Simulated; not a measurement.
# AlCo$_{3}$: single-point calculation

The run: single-point calculation of AlCo$_{3}$ (Pm-3m, 4 atoms in the cell). Method and program: DFT r2SCAN, scalar-relativistic, plane waves, PAW, spin-polarised.

The structure derives from a Materials Project entry. Figures and captions count atoms from 1; the log counts them from 0 in places.

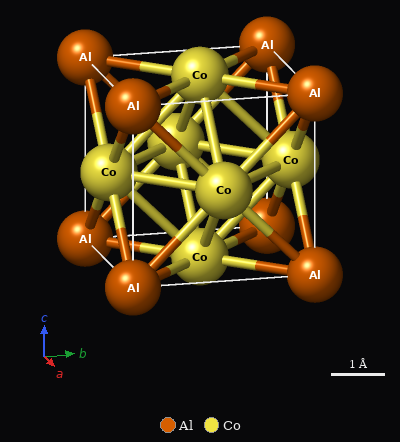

Fig. 1: The structure (ball-and-stick view of the cell of the calculation, seen slightly off an axis). An atom can appear more than once, as a periodic image.

Key numbers:

| quantity | value |
| --- | --- |
| outcome | converged |
| space group (tolerance 0.01 Å) | Pm-3m (221) |
| electrons treated | 54 |
| free energy | −15935.3700 eV |
| Fermi energy | 16.248 eV |
| gap on the k-point mesh | none (metallic) |
| net moment of the cell | 4.30 μB |
| integrated absolute moment | 5.22 μB |
| pressure | −2.95 GPa |
| largest force (length of the vector) | under 0.001 eV/Å |
| hardware | 1 thread of Intel Xeon @ 2.50GHz (Skylake/Cascade Lake), 189 GiB of memory available, shared host |
| wall time | 3.3 min |
| peak memory | 0.63 GiB |

Remarks:

The electronic state found may not be the lowest one. Notes on the run: no lower state was ruled out.

The input:
```yaml
crystal:
  lattice:
    - [3.574948, 0.0, 0.0]
    - [0.0, 3.574948, 0.0]
    - [0.0, 0.0, 3.574948]
  atoms:
    - { symbol: Al, position: [0.0, 0.0, 0.0] }
    - { symbol: Co, position: [0.5, 0.5, 0.0], spin: 3.0 }
    - { symbol: Co, position: [0.5, 0.0, 0.5], spin: 3.0 }
    - { symbol: Co, position: [0.0, 0.5, 0.5], spin: 3.0 }
basis:
  ecutwfc: 500
kpoints:
  mp_grid: { grid: [12, 12, 12] }
hamiltonian:
  xc: r2scan
scf:
  occupations: { method: gaussian, width: 0.1 }
  lower_state_search: "off"
output:
  forces: true
  stress: true
  eigenvalues: true
  populations: true
magnetization:
  spin_polarized: true
```

Launch command:
```bash
dft run input.yaml --threads 1 --pin off --max-ram 2560MiB --backend cpu --events-out ev --progress --plain --runs-dir out
```

Output:
```
Engine: dft, x86_64-unknown-linux-gnu
Pseudopotentials: kind: paw
Pseudopotential: Al, paw, valence charge 3, recommended cutoff 500 eV (meta_gga), Al.paw
Pseudopotential: Co, paw, valence charge 17, recommended cutoff 500 eV (meta_gga), Co.paw
Functional definition: r2SCAN
  parameter k0 = 0.174
  parameter k1 = 0.065
  parameter a1 = 4.9479
  exchange = r2scan_x(k0 = k0, k1 = k1, a1 = a1)
  correlation = r2scan_c
Crystal: 4 atoms, lattice volume = 45.689 Å³
Basis set: ecut = 500 eV, 1189 PW (Γ), exchange–correlation on 108×108×108 points (64 copies of the dense FFT grid, shifted against one another)
Bands: 38, of which v1, the nominal top of the filled ones, is band 27 counted from 1 (26 counted from 0)
Symmetry: 48 space group operations
Space group: Pm-3m (ITA 221), of the structure as read, at distance tolerance 3.6e-5 Å
Magnetic group: BNS 221.92 (UNI 1594), of the structure as read, at distance tolerance 3.6e-5 Å
k-points: 84 of 1728
Non-local potential: Al, projectors of the file, l = 0: 2, l = 1: 2, l = 2: 1
Non-local potential: Co, projectors of the file, l = 0: 3, l = 1: 2, l = 2: 3, l = 3: 1
PAW form: soft (Blöchl's): semilocal exchange-correlation on the pseudo side does not see the compensation charge
PAW frozen core: Al, regenerated for the run's functional (the file was generated under x = pbe(κ = 0.804, μ = 0.2195149727645171), c = pbe(β = 0.06672455060314922))
PAW frozen core: Co, regenerated for the run's functional (the file was generated under x = pbe(κ = 0.804, μ = 0.2195149727645171), c = pbe(β = 0.06672455060314922))
PAW one-centre angular grid: Al, 302 points (default); XC on 160 Gauss nodes
PAW one-centre angular grid: Co, 590 points (default); XC on 160 Gauss nodes
Initial density: superposition of atomic densities (chi_scale 0.1, normalization cell)
Starting moments: Σ|m| = 9 μB on 3 of 4 sites
Initial wavefunctions: pseudopotential atomic-orbital guess
Functional: x = r2scan, c = r2scan; τ floored in thin density (d = 2e-4 eV/Å³)
iter 1 solved again at ethr=8.01e-4 eV; its pass at ethr=3.10e-3 eV (dr2=4.32e-1 eV) is discarded
SCF iter   1: F=-15934.933118 eV  HF=-15934.094693 eV  |F-HF|=8.38e-1  |Δ(HF+E_count)|=         —  Δρ=9.03e-2 (↑9.03e-2 ↓7.36e-2)  dr2=4.35e-1  dr2_τ=6.97e-2  dr2_m=2.73e0  M=5.735 μB ∫|m|=6.321 μB  β_m=0.83  ethr=8.01e-4  ⟨swp⟩=1.0  Hψ=34701  notcnv=0
Mixer restart at iter 1: flushing history
preconditioner: auto → Kerker (q_TF=auto, 2.805 Å⁻¹)  [metal: Δε(μ)=0.011 eV  Ē_g=10.140 eV  σ=0.100 eV  W_gap=0.06  n_scr=18 (ndim 8)  ℏωp=30.1 eV  f_vac=0.000  D(μ)=5.93/eV (n_scr^D=80)]
spin=Collinear: Kerker preconditioning applied to the charge; magnetization (m = ρ↑ − ρ↓) channel mixes plain (no charge-response kernel on spin).
spin-set hold released at iteration 1 (the charge has settled, or the pull on large starting moments outlasts its swing): the magnetisation degrees of freedom join the quasi-Newton model from the next iteration; the mixer history was flushed
SCF iter   2: F=-15935.136332 eV  HF=-15934.856578 eV  |F-HF|=2.80e-1  |Δ(HF+E_count)|=   7.62e-1  Δρ=3.43e-2 (↑2.70e-2 ↓3.43e-2)  dr2=3.46e-1  dr2_τ=9.86e-3  dr2_m=3.48e-1  M=5.123 μB ∫|m|=6.075 μB  β_m=1.20  ethr=8.01e-4  ⟨swp⟩=2.4  Hψ=11685  notcnv=0  κ⁻¹=1.0e0(r=1)
SCF iter   3: F=-15935.245797 eV  HF=-15935.066813 eV  |F-HF|=1.79e-1  |Δ(HF+E_count)|=   2.10e-1  Δρ=9.74e-3 (↑8.74e-3 ↓9.74e-3)  dr2=2.22e-1  dr2_τ=8.06e-4  dr2_m=9.42e-4  M=4.854 μB ∫|m|=5.976 μB  β_m=1.20  ethr=6.40e-4  ⟨swp⟩=2.0  Hψ=9088  notcnv=0  defer=182  κ⁻¹=6.4e-2(r=2)
SCF iter   4: F=-15935.299489 eV  HF=-15935.255201 eV  |F-HF|=4.43e-2  |Δ(HF+E_count)|=   1.88e-1  Δρ=1.25e-2 (↑9.50e-3 ↓1.25e-2)  dr2=1.56e-1  dr2_τ=6.09e-4  dr2_m=2.48e-2  M=4.739 μB ∫|m|=5.804 μB  β_m=1.20  ethr=4.12e-4  ⟨swp⟩=2.0  Hψ=8716  notcnv=0  defer=283  κ⁻¹=8.7e-3(r=3)
SCF iter   5: F=-15935.436080 eV  HF=-15935.403709 eV  |F-HF|=3.24e-2  |Δ(HF+E_count)|=   1.49e-1  Δρ=1.25e-2 (↑7.95e-3 ↓1.25e-2)  dr2=2.90e-2  dr2_τ=5.19e-4  dr2_m=2.38e-2  M=4.269 μB ∫|m|=5.137 μB  β_m=1.20  ethr=2.89e-4  ⟨swp⟩=2.1  Hψ=12445  notcnv=0  defer=295  κ⁻¹=9.8e-4(r=4)
SCF iter   6: F=-15935.494174 eV  HF=-15935.439602 eV  |F-HF|=5.46e-2  |Δ(HF+E_count)|=   3.59e-2  Δρ=9.68e-3 (↑5.54e-3 ↓9.68e-3)  dr2=2.21e-2  dr2_τ=4.69e-4  dr2_m=2.19e-3  M=4.246 μB ∫|m|=5.042 μB  β_m=1.20  ethr=5.38e-5  ⟨swp⟩=2.2  Hψ=12033  notcnv=0  defer=487  κ⁻¹=5.0e-4(r=5)
SCF iter   7: F=-15935.549606 eV  HF=-15935.479882 eV  |F-HF|=6.97e-2  |Δ(HF+E_count)|=   4.03e-2  Δρ=1.01e-2 (↑5.52e-3 ↓1.01e-2)  dr2=2.11e-2  dr2_τ=4.38e-4  dr2_m=2.35e-3  M=4.271 μB ∫|m|=5.055 μB  β_m=1.20  ethr=4.09e-5  ⟨swp⟩=2.2  Hψ=10748  notcnv=0  defer=515  κ⁻¹=1.6e-4(r=6)
SCF iter   8: F=-15935.525722 eV  HF=-15935.461199 eV  |F-HF|=6.45e-2  |Δ(HF+E_count)|=   1.87e-2  Δρ=9.94e-3 (↑5.42e-3 ↓9.94e-3)  dr2=2.10e-2  dr2_τ=4.32e-4  dr2_m=2.30e-3  M=4.264 μB ∫|m|=5.052 μB  β_m=1.20  ethr=3.91e-5  ⟨swp⟩=1.0  Hψ=6611  notcnv=0  defer=540  κ⁻¹=2.4e-6(r=7)
SCF iter   9: F=-15935.368169 eV  HF=-15935.347137 eV  |F-HF|=2.10e-2  |Δ(HF+E_count)|=   1.14e-1  Δρ=4.74e-3 (↑4.74e-3 ↓4.40e-3)  dr2=2.57e-3  dr2_τ=4.05e-4  dr2_m=6.11e-3  M=4.277 μB ∫|m|=5.145 μB  β_m=1.20  ethr=3.90e-5  ⟨swp⟩=2.0  Hψ=12337  notcnv=0  defer=540  κ⁻¹=2.2e-6(r=8)
SCF iter  10: F=-15935.367961 eV  HF=-15935.359906 eV  |F-HF|=8.05e-3  |Δ(HF+E_count)|=   1.28e-2  Δρ=4.59e-3 (↑2.30e-3 ↓4.59e-3)  dr2=4.02e-3  dr2_τ=1.64e-4  dr2_m=2.19e-3  M=4.282 μB ∫|m|=5.157 μB  β_m=1.20  ethr=4.76e-6  ⟨swp⟩=2.0  Hψ=13231  notcnv=0  defer=555  κ⁻¹=8.2e-6(r=8)
SCF iter  11: F=-15935.366935 eV  HF=-15935.359362 eV  |F-HF|=7.57e-3  |Δ(HF+E_count)|=   5.44e-4  Δρ=3.32e-3 (↑1.27e-3 ↓3.32e-3)  dr2=1.77e-3  dr2_τ=1.06e-4  dr2_m=7.70e-4  M=4.270 μB ∫|m|=5.155 μB  β_m=1.20  ethr=4.76e-6  ⟨swp⟩=2.0  Hψ=11014  notcnv=0  defer=555  κ⁻¹=3.8e-5(r=8)
SCF iter  12: F=-15935.368182 eV  HF=-15935.363450 eV  |F-HF|=4.73e-3  |Δ(HF+E_count)|=   4.09e-3  Δρ=2.21e-3 (↑1.29e-3 ↓2.21e-3)  dr2=1.21e-3  dr2_τ=5.15e-5  dr2_m=2.14e-4  M=4.275 μB ∫|m|=5.163 μB  β_m=1.20  ethr=3.29e-6  ⟨swp⟩=2.4  Hψ=11162  notcnv=0  defer=555  κ⁻¹=4.9e-5(r=8)
SCF iter  13: F=-15935.370033 eV  HF=-15935.369225 eV  |F-HF|=8.09e-4  |Δ(HF+E_count)|=   5.78e-3  Δρ=1.09e-3 (↑7.60e-4 ↓1.09e-3)  dr2=2.39e-4  dr2_τ=1.20e-5  dr2_m=1.51e-4  M=4.284 μB ∫|m|=5.179 μB  β_m=1.20  ethr=2.24e-6  ⟨swp⟩=2.0  Hψ=11521  notcnv=0  defer=555  κ⁻¹=1.4e-4(r=8)
SCF iter  14: F=-15935.369907 eV  HF=-15935.369800 eV  |F-HF|=1.07e-4  |Δ(HF+E_count)|=   5.75e-4  Δρ=5.75e-4 (↑2.97e-4 ↓5.75e-4)  dr2=6.23e-5  dr2_τ=3.26e-6  dr2_m=2.20e-5  M=4.292 μB ∫|m|=5.201 μB  β_m=1.20  ethr=4.42e-7  ⟨swp⟩=2.0  Hψ=11337  notcnv=0  defer=555  κ⁻¹=7.6e-5(r=8)
SCF iter  15: F=-15935.370114 eV  HF=-15935.369975 eV  |F-HF|=1.39e-4  |Δ(HF+E_count)|=   1.76e-4  Δρ=4.58e-4 (↑1.95e-4 ↓4.58e-4)  dr2=3.09e-5  dr2_τ=1.15e-6  dr2_m=2.60e-5  M=4.296 μB ∫|m|=5.214 μB  β_m=1.20  ethr=1.15e-7  ⟨swp⟩=2.2  Hψ=10695  notcnv=0  defer=555  κ⁻¹=9.1e-5(r=8)
SCF iter  16: F=-15935.370294 eV  HF=-15935.370213 eV  |F-HF|=8.13e-5  |Δ(HF+E_count)|=   2.38e-4  Δρ=7.00e-4 (↑1.08e-4 ↓7.00e-4)  dr2=5.21e-5  dr2_τ=1.39e-6  dr2_m=5.28e-5  M=4.299 μB ∫|m|=5.224 μB  β_m=1.20  ethr=5.71e-8  ⟨swp⟩=2.0  Hψ=9769  notcnv=0  defer=555  κ⁻¹=9.1e-5(r=8)
SCF iter  17: F=-15935.370030 eV  HF=-15935.370005 eV  |F-HF|=2.45e-5  |Δ(HF+E_count)|=   2.08e-4  Δρ=1.78e-4 (↑9.84e-5 ↓1.78e-4)  dr2=5.19e-6  dr2_τ=2.50e-7  dr2_m=4.62e-6  M=4.298 μB ∫|m|=5.218 μB  β_m=1.20  ethr=5.71e-8  ⟨swp⟩=2.5  Hψ=11068  notcnv=0  defer=555  κ⁻¹=5.9e-4(r=8)
SCF iter  18: F=-15935.370013 eV  HF=-15935.370007 eV  |F-HF|=5.82e-6  |Δ(HF+E_count)|=   1.76e-6  Δρ=8.30e-5 (↑4.36e-5 ↓8.30e-5)  dr2=1.66e-6  dr2_τ=5.16e-8  dr2_m=5.19e-7  M=4.297 μB ∫|m|=5.214 μB  β_m=1.20  ethr=9.61e-9  ⟨swp⟩=2.6  Hψ=11600  notcnv=0  defer=555  κ⁻¹=6.2e-5(r=8)
SCF iter  19: F=-15935.370009 eV  HF=-15935.370006 eV  |F-HF|=2.90e-6  |Δ(HF+E_count)|=   1.28e-6  Δρ=3.20e-5 (↑2.93e-5 ↓3.20e-5)  dr2=4.83e-7  dr2_τ=1.57e-8  dr2_m=5.51e-8  M=4.298 μB ∫|m|=5.215 μB  β_m=1.20  ethr=3.07e-9  ⟨swp⟩=2.0  Hψ=9601  notcnv=0  defer=555  κ⁻¹=9.0e-5(r=8)
SCF iter  20: F=-15935.370010 eV  HF=-15935.370008 eV  |F-HF|=1.95e-6  |Δ(HF+E_count)|=   2.14e-6  Δρ=2.70e-5 (↑1.98e-5 ↓2.70e-5)  dr2=2.89e-7  dr2_τ=9.33e-9  dr2_m=1.65e-8  M=4.298 μB ∫|m|=5.216 μB  β_m=1.20  ethr=8.95e-10  ⟨swp⟩=2.7  Hψ=11107  notcnv=0  defer=555  κ⁻¹=3.3e-5(r=8)
SCF iter  21: F=-15935.370009 eV  HF=-15935.370008 eV  |F-HF|=9.23e-7  |Δ(HF+E_count)|=   2.44e-7  Δρ=2.32e-5 (↑1.32e-5 ↓2.32e-5)  dr2=1.19e-7  dr2_τ=3.48e-9  dr2_m=1.52e-8  M=4.298 μB ∫|m|=5.216 μB  β_m=1.20  ethr=5.35e-10  ⟨swp⟩=2.0  Hψ=10478  notcnv=0  defer=555  κ⁻¹=1.2e-5(r=8)
SCF iter  22: F=-15935.370010 eV  HF=-15935.370009 eV  |F-HF|=6.17e-7  |Δ(HF+E_count)|=   7.95e-7  Δρ=2.60e-5 (↑1.17e-5 ↓2.60e-5)  dr2=9.32e-8  dr2_τ=2.98e-9  dr2_m=3.65e-8  M=4.298 μB ∫|m|=5.216 μB  β_m=1.20  ethr=1.85e-10  ⟨swp⟩=9.3  Hψ=29539  notcnv=0  κ⁻¹=1.6e-5(r=8)
SCF iter  23: F=-15935.370009 eV  HF=-15935.370008 eV  |F-HF|=3.26e-7  |Δ(HF+E_count)|=   5.60e-7  Δρ=1.64e-5 (↑1.11e-5 ↓1.64e-5)  dr2=4.70e-8  dr2_τ=1.29e-9  dr2_m=1.69e-8  M=4.298 μB ∫|m|=5.217 μB  β_m=1.20  ethr=1.73e-10  ⟨swp⟩=5.0  Hψ=25029  notcnv=0  κ⁻¹=2.2e-5(r=8)
SCF iter  24: F=-15935.370009 eV  HF=-15935.370008 eV  |F-HF|=1.75e-7  |Δ(HF+E_count)|=   8.55e-8  Δρ=1.30e-5 (↑8.37e-6 ↓1.30e-5)  dr2=3.02e-8  dr2_τ=8.68e-10  dr2_m=1.17e-8  M=4.298 μB ∫|m|=5.217 μB  β_m=1.20  ethr=8.71e-11  ⟨swp⟩=4.4  Hψ=19801  notcnv=0  κ⁻¹=2.8e-5(r=8)
SCF iter  25: F=-15935.370008 eV  HF=-15935.370008 eV  |F-HF|=4.82e-8  |Δ(HF+E_count)|=   1.16e-7  Δρ=5.50e-6 (↑4.71e-6 ↓5.50e-6)  dr2=7.70e-9  dr2_τ=3.22e-10  dr2_m=3.91e-9  M=4.298 μB ∫|m|=5.216 μB  ethr=5.60e-11  ⟨swp⟩=5.0  Hψ=24387  notcnv=0
the SCF closed 161.86 meV above the free energy of iteration 7 of the SCF that came to this state, or of a state that it met there and left: the closed state is not the lowest of this functional
SCF 1 converged in 25 iterations: F = -15935.370008 eV  dr2 = 7.70e-9
  greatest PAW one-centre occupation: 1.004 electrons in one spin orbital (limit 2), on the Co atom at site 3 (counted from 0), in its partial waves of l = 1
```

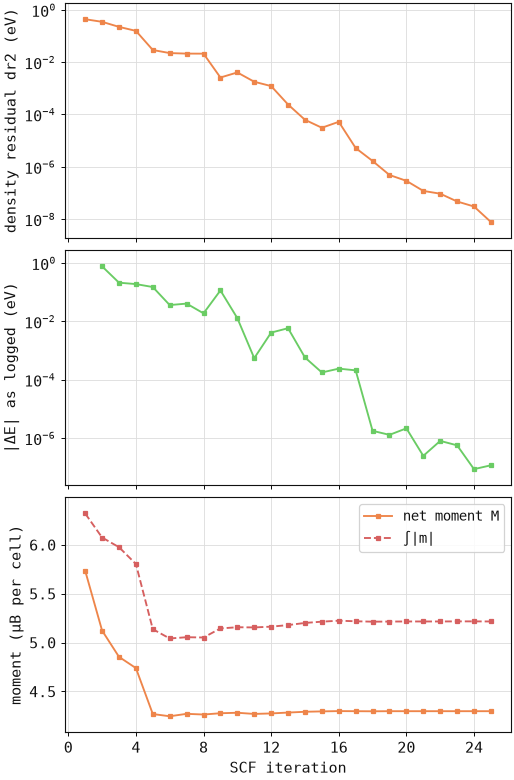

Fig. 2: Convergence of the self-consistent field: density residual dr2, size of the energy change and magnetic moment against the SCF iteration. The residual falls almost steadily, with no more than small rises. The net moment goes from 5.7 to 4.3 μB per cell.

```
this state was not tested for a lower state beside it, because the mixer in use, unlike msr1, does not test its closes by its own steps (another_mixer; see scf.mixing.algorithm and scf.lower_state_search)
SCF converged after 25 iterations
Magnetization: 4.2979 μB (29.1490 up, 24.8510 down)
Absolute magnetization: 5.2175 μB (∫|ρ↑−ρ↓|, with the PAW one-centre terms)
Spin contamination: 0.1743 ħ² per cell (⟨S²⟩ above its minimum at these occupations)
Per-site moments (μB) at R_I (Å): [(-0.11892662752966196, 1.0427463639405803), (1.577669722247214, 1.0427463639405803), (1.5776697222472138, 1.0427463639405803), (1.5776697222472138, 1.0427463639405803)]
Free energy (F): -15935.370008 eV
Harris-Foulkes:  -15935.370008 eV  (|F-HF|=4.82e-8)
Internal energy: -15935.341069 eV  (E = F + TS)
E sigma→0 (E₀):  -15935.355539 eV
Entropy (-TS):   -0.028939 eV (-7.235 meV/atom)
Fermi energy:    16.248356 eV
--- Per-component energies (eV) ---
  E_band       = -900.964924
  E_kinetic    = 1389.132996
  E_local      = -10032.169050  (includes V_loc(G=0)·N_el)
  E_nonlocal   = 1381.119298
  E_hartree    = 4283.681262
  E_xc         = -510.656477
  E_vxc        = -722.732928  (∫ρ·V_xc dr)
  E_paw        = -5046.562941  (= ΣΔE_a)
  E_vpaw       = -1529.372613  (= ΣTr[D̂ρ^β])
  E_aug_tail   = 0.000111  (compensation charges beyond the density's cutoff)
  E_vtau       = 45.698342  (kinetic-family band-sum trace: ∫τ·v_τ [+ j·A + Jᵃ·Aᵃ] dr)
  E_ewald      = -7398.940542
  E_core_change = -0.945727  (= ΣΔE_core)
  E_smearing   = -0.028939  (= −TS)
  E_closure    = -0.000000  (closes the sum)
  Σ components = -15935.370008   (vs F -15935.370008, Δ=0.00e0)
--- Forces (eV/Å), atoms counted from 1 ---
  atom   1  Al     0.00000000     0.00000000     0.00000000
  atom   2  Co     0.00000000     0.00000000     0.00000000
  atom   3  Co     0.00000000    -0.00000000     0.00000000
  atom   4  Co     0.00000000     0.00000000    -0.00000000
  max |Σ_I F_I| component: 2.30e-28 eV/Å
--- Stress (GPa, compression-positive) ---
       -2.949804      -0.000000       0.000000
        0.000000      -2.949804       0.000000
        0.000000       0.000000      -2.949804
  P = ⅓ Tr σ = -2.9498 GPa (-29.498 kbar)
--- Band table (eV; the first three rows and the last of 168) ---
  k-point 0 ↑: bands = ["-83.8066", "-83.7642", "-83.7642", "-45.7381", "-45.7381", "-45.7381", "-45.5308", "-45.5308", "-45.5308", "-45.5131", "-45.5131", "-45.5131", "5.5449", "10.4174", "11.4954", "11.4954", "11.6793", "11.6793", "11.6793", "13.5484", "13.5484", "13.5484", "14.2623", "14.2623", "15.1261", "15.2022", "15.2022", "15.2022", "16.8112", "16.8112", "16.8112", "22.6535", "22.6535", "23.3989", "28.4983", "28.4983", "28.4983", "30.3452"]
  k-point 1 ↑: bands = ["-83.8059", "-83.7649", "-83.7642", "-45.7368", "-45.7368", "-45.7358", "-45.5312", "-45.5312", "-45.5309", "-45.5157", "-45.5139", "-45.5139", "5.6335", "10.4542", "11.4568", "11.5524", "11.6960", "11.6960", "11.7012", "13.5160", "13.5160", "13.5243", "14.2236", "14.2620", "15.0291", "15.0291", "15.0924", "15.2023", "16.3945", "17.0810", "17.0810", "22.6425", "22.9355", "23.7161", "28.0875", "28.0875", "28.2392", "29.7208"]
  k-point 2 ↑: bands = ["-83.8041", "-83.7667", "-83.7642", "-45.7331", "-45.7331", "-45.7291", "-45.5329", "-45.5329", "-45.5313", "-45.5233", "-45.5159", "-45.5159", "5.8970", "10.5479", "11.3255", "11.7169", "11.7438", "11.7438", "11.7641", "13.4288", "13.4288", "13.4553", "14.1116", "14.2592", "14.6915", "14.6915", "14.9939", "15.2026", "15.5049", "17.7058", "17.7058", "22.6102", "23.1706", "24.9082", "26.8687", "26.8687", "27.6411", "29.1817"]
  k-point 83 ↓: bands = ["-81.3047", "-81.3047", "-81.3047", "-43.2722", "-43.2722", "-43.2722", "-43.2718", "-43.0917", "-43.0917", "-43.0917", "-43.0061", "-43.0061", "10.1916", "12.1774", "12.1774", "12.1774", "13.3906", "13.3906", "13.3906", "14.7164", "14.7164", "14.7164", "15.2199", "16.0014", "16.0014", "16.0014", "16.5353", "16.5353", "17.0778", "17.0778", "17.0778", "20.7553", "21.2512", "21.2512", "21.2512", "34.6476", "34.6476", "36.3364"]
--- Löwdin populations: 4 sites ---
  site symbol       q [e]    m [muB]
     0     Al      3.7012    -0.2701
     1     Co     16.5701     1.5650
     2     Co     16.5701     1.5650
     3     Co     16.5701     1.5650
  spilling = 0.010901 (of n_electrons = 54.000000)
```

File populations.tsv:
```
# site	symbol	l	j	q_up	q_dn
# orbitals = lowdin
# n_electrons = 54.000000
# spilling = 0.010901
0	Al	0_3S	-	0.576007	0.568029
0	Al	1_3P	-	1.139541	1.417608
1	Co	0_3S	-	0.986326	0.987312
1	Co	0_4S	-	0.361071	0.379916
1	Co	1_3P	-	2.997132	2.997489
1	Co	2_3D	-	4.722992	3.137812
2	Co	0_3S	-	0.986326	0.987312
2	Co	0_4S	-	0.361071	0.379916
2	Co	1_3P	-	2.997132	2.997489
2	Co	2_3D	-	4.722992	3.137812
3	Co	0_3S	-	0.986326	0.987312
3	Co	0_4S	-	0.361071	0.379916
3	Co	1_3P	-	2.997132	2.997489
3	Co	2_3D	-	4.722992	3.137812
```

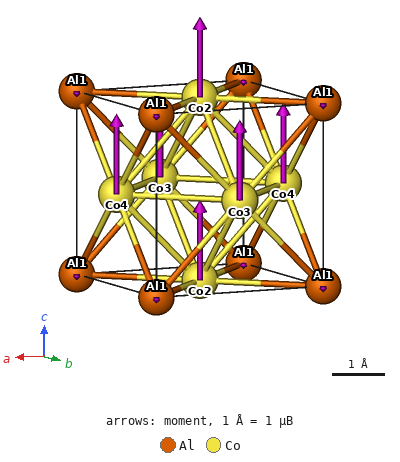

Fig. 3: Magnetic moments of the sites as pink arrows (ball-and-stick view of the cell of the calculation, seen at an oblique angle; atoms are numbered from 1 in the order of the input); small moments hardly show. The run is collinear, so the axis drawn is arbitrary. Site moments: all 3 Co atoms (1.58 μB); Al1 (−0.12 μB). They are counted near the atoms and needn't add up to the moment of the cell.
